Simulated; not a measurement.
Input

```
crystal:
  lattice:
    - [11.4742503611, 0.0, 0.0]
    - [0.0, 3.841650977, 0.0]
    - [0.0, 0.0, 11.2061015322]
  atoms:
    - { symbol: Sb, position: [0.8524507075, 0.75, 0.4651344503] }
    - { symbol: Sb, position: [0.1475492925, 0.25, 0.5348655497] }
    - { symbol: Sb, position: [0.6475492925, 0.25, 0.9651344503] }
    - { symbol: Sb, position: [0.3524507075, 0.75, 0.0348655497] }
    - { symbol: Sb, position: [0.9711746733, 0.25, 0.1734027053] }
    - { symbol: Sb, position: [0.0288253267, 0.75, 0.8265972947] }
    - { symbol: Sb, position: [0.5288253267, 0.75, 0.6734027053] }
    - { symbol: Sb, position: [0.4711746733, 0.25, 0.3265972947] }
    - { symbol: S, position: [0.8759922947, 0.75, 0.0609187025] }
    - { symbol: S, position: [0.1240077053, 0.25, 0.9390812975] }
    - { symbol: S, position: [0.6240077053, 0.25, 0.5609187025] }
    - { symbol: S, position: [0.3759922947, 0.75, 0.4390812975] }
    - { symbol: S, position: [0.0495693771, 0.75, 0.3774422728] }
    - { symbol: S, position: [0.9504306229, 0.25, 0.6225577272] }
    - { symbol: S, position: [0.4504306229, 0.25, 0.8774422728] }
    - { symbol: S, position: [0.5495693771, 0.75, 0.1225577272] }
    - { symbol: S, position: [0.2952777587, 0.25, 0.1909133329] }
    - { symbol: S, position: [0.7047222413, 0.75, 0.8090866671] }
    - { symbol: S, position: [0.2047222413, 0.75, 0.6909133329] }
    - { symbol: S, position: [0.7952777587, 0.25, 0.3090866671] }
kpoints:
  mp_grid: { grid: [2, 6, 2] }
  band_path:
    path:
      - [0.0, 0.0, 0.0]
      - [0.5, 0.0, 0.0]
      - [0.5, 0.5, 0.0]
      - [0.0, 0.5, 0.0]
      - [0.0, 0.0, 0.5]
      - [0.5, 0.0, 0.5]
      - [0.5, 0.5, 0.5]
      - [0.0, 0.5, 0.5]
      - [0.0, 0.0, 0.4375]
      - [0.0, 0.0, 0.45]
    npoints: 1
hamiltonian:
  xc: pbe
scf:
  occupations: { method: fixed }
  n_extra_bands: 18
magnetization:
  noncollinear: true
  spin_orbit: true
output:
  forces: true
  stress: true
  eigenvalues: true
  write_density: true
  write_potential: true
  elf: true
  volumetric_format: npy
```

Below, planes, directions and counts refer to the conventional cell (a = 11.47 Å, b = 3.84 Å, c = 11.21 Å, α = 90.00°, β = 90.00°, γ = 90.00°).

Space group Pnma; a cell that goes back to a database of computed crystals (as listed there, or changed since), not necessarily the ambient phase; started from the database structure prototype, which need not be the ambient phase; computed pressure about 2 GPa in this cell.

All numbers below come from DFT, PBE with spin-orbit coupling, plane waves, PAW.

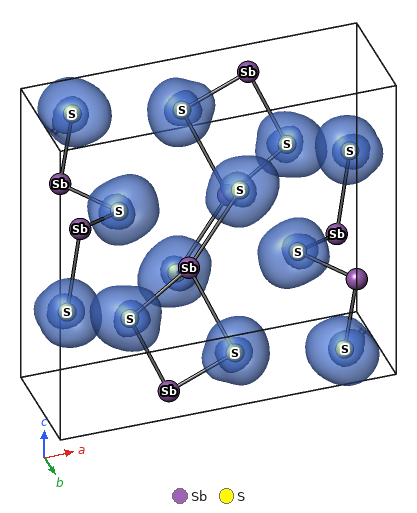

Sb$_{2}$S$_{3}$. Isosurface of the electron localisation function at 0.75 (blue), seen at an oblique angle. Core shells and regions of very low density are left out. Sticks mark near contacts.

In a PAW calculation such maps are meaningful between the atoms, not at the nuclei.

Q: Describe the localisation domains.

A: At this value the surface marks out twelve regions wrapped around S (the valence shell of each), counted in one cell of 20 atoms. Regions shared between cells count once. Along the contacts the grid gives the following. Sb–S (2.47 Å): the ELF peaks at about 0.85 in the valence shell of S, 0.9 Å from its nucleus, and is about 0.65 at the midpoint. Sb–S (2.53 Å): the ELF peaks at about 0.85 in the valence shell of S, 0.8 Å from its nucleus, and is about 0.60 at the midpoint.

Time and hardware: the run behind this (20 atoms in its input) took 13 s (wall time) on one NVIDIA H100 GPU, with 2 threads of AMD EPYC 7R13 (Zen 3). The host was shared with other jobs. The program was a development build.
